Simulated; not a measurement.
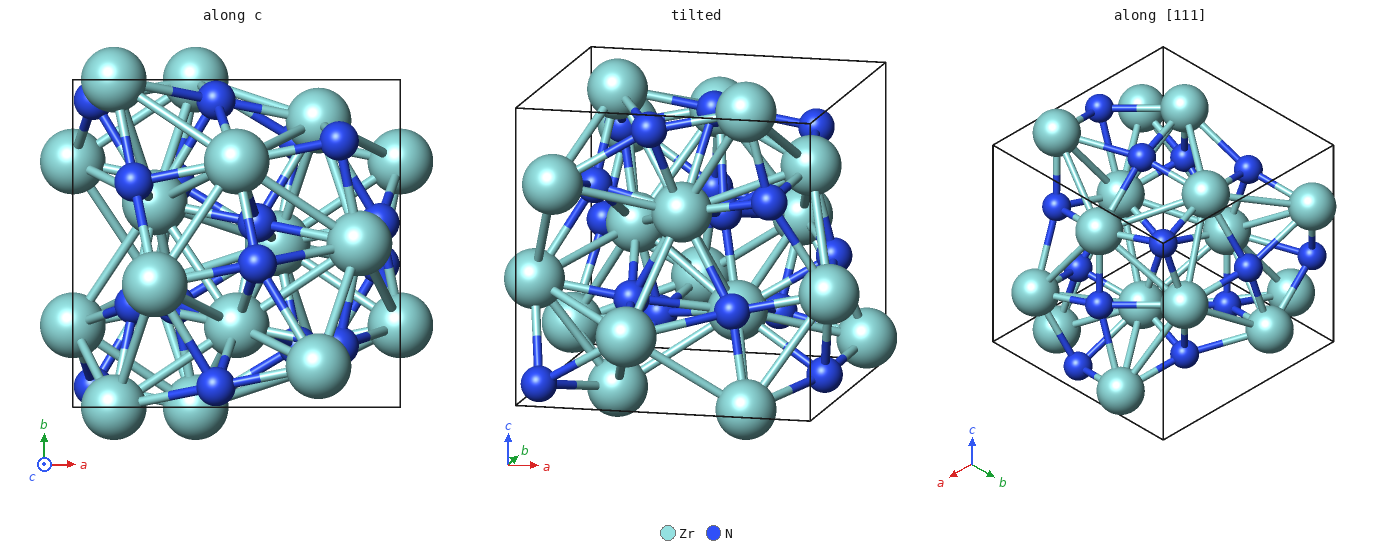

This ball-and-stick model is shown along the c axis, slightly off an axis and along [111]. The conventional unit cell is drawn as a box.

Sticks join N–Zr up to 2.76 Å, Zr–Zr up to 3.22 Å (cut-off distances).

Determine the stoichiometry.

Answer. Zr3N4. The cell holds 12 Zr, 16 N, counting shared atoms by their share.

State the lattice type.

Answer. Body-centred cubic.

What lies around N?

Answer. Each N has six Zr.

Does the bonding give isolated units, chains, sheets or a framework?

Answer. The bonds build a three-dimensional framework.

Origin of the cell: a structure as deposited in the Crystallography Open Database. Earlier steps of the study may have refined or changed the cell and positions. A calculation with the program used it as input.

At this level of theory the cell isn't at rest (compressed, at 8 GPa), so its distances can differ from those at equilibrium, the more so the softer the solid.

The PBE single point behind this (14 atoms in its input) took 5.2 s (wall time) on one thread of Arm Neoverse V2, with a peak memory of 0.38 GiB. The host was shared, so the time is rough. The program was a development build.
